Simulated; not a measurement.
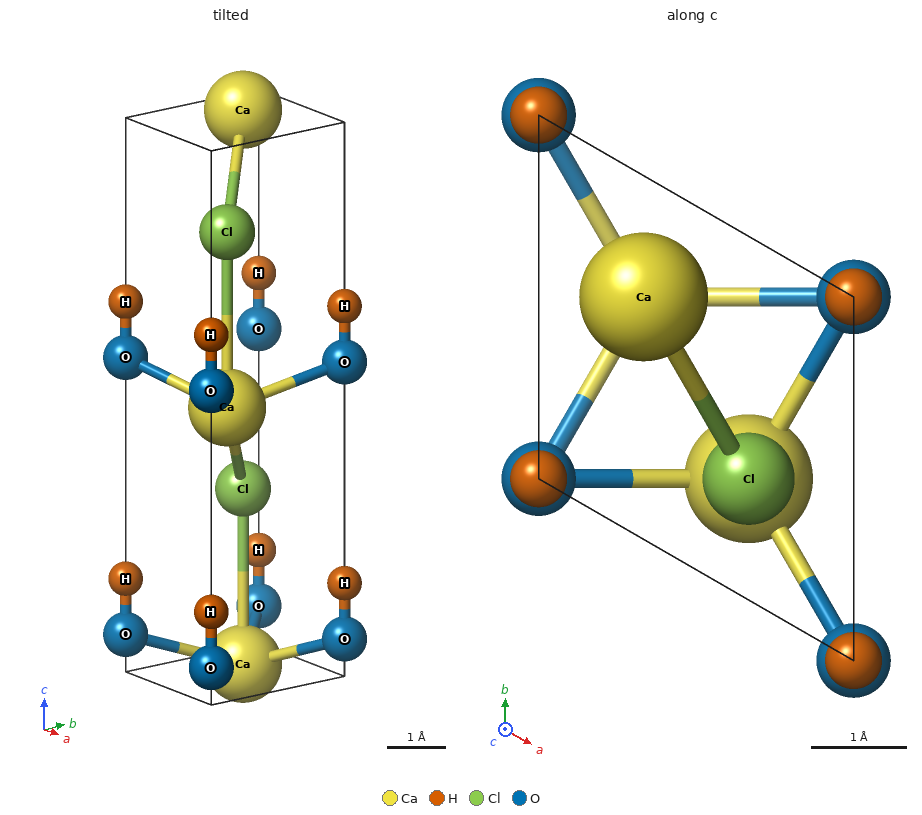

Ball-and-stick representation of a periodic structure, projected slightly off an axis and along the c axis. Atoms at the boundary of the conventional unit cell (the box) are drawn once for each face, edge or corner they touch.

Formula?

Answer. CaHClO. The cell holds 2 Ca, 2 H, 2 Cl, 2 O, counting shared atoms by their share.

State the lattice type.

Answer. Primitive hexagonal.

Which space group does it belong to?

Answer. P6_3mc (No. 186), with Ca on 2b, H on 2a, Cl on 2b and O on 2a.

How do the bonded atoms link up through the crystal?

Answer. With all bonds counted the structure is a three-dimensional framework. Leaving out the bonds to Ca, what remains is separate HO groups.

Origin of the cell: a structure listed in the Materials Project. The geometry was optimised with the program, DFT PBEsol, scalar-relativistic, plane waves, PAW.

Run time: the PBEsol cell relaxation behind this (8 atoms in its input) took 35 s of wall time on 2 threads of Arm Neoverse V1, with a peak memory of 0.4 GiB. The host was shared, and the program was a development build.
